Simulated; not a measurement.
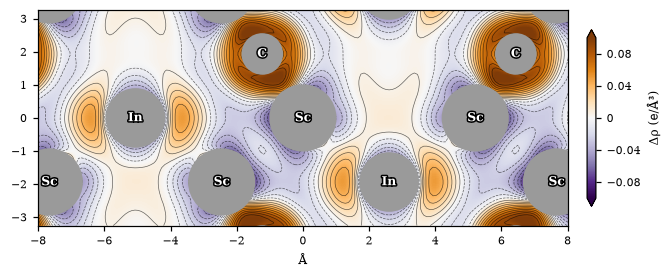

Figure. Sc₂InC. Deformation density (self-consistent density less superposed neutral spherical atoms): a map on the (110) plane of the conventional cell, with grey discs over the atomic cores. Cores are masked to 1.0 Å (Sc), 0.9 Å (In) and 0.6 Å (C).

Space group P6_3/mmc. The cell comes from a database of computed structures, not from a measurement.

These are results of an electronic-structure code, DFT PBE, scalar-relativistic, plane waves, PAW, not measurements.

In a PAW calculation such maps are meaningful between the atoms, not at the nuclei.

Where does charge go when the atoms form this crystal?

Answer. C–Sc (2.29 Å): Δρ is +0.08 e/Å³ at the midpoint (close to a masked core, so read it with care). Sc–Sc (3.13 Å): Δρ is −0.013 e/Å³ at the midpoint. In–Sc (3.24 Å): Δρ is +0.019 e/Å³ at the midpoint. In–In (3.35 Å): Δρ is about zero at the midpoint (this contact isn't in the plane drawn). Over the whole cell, outside the masked cores, the largest gain, 0.11 e/Å³, lies 0.7 Å from a carbon nucleus, and the largest loss lies at the edge of the masked core of Sc. The rearranged charge, half the integral of |Δρ|, is about 0.23 e an atom.

Cost of the run: 71 s on 2 threads of Arm Neoverse N1 (shared host), peak memory 0.61 GiB.
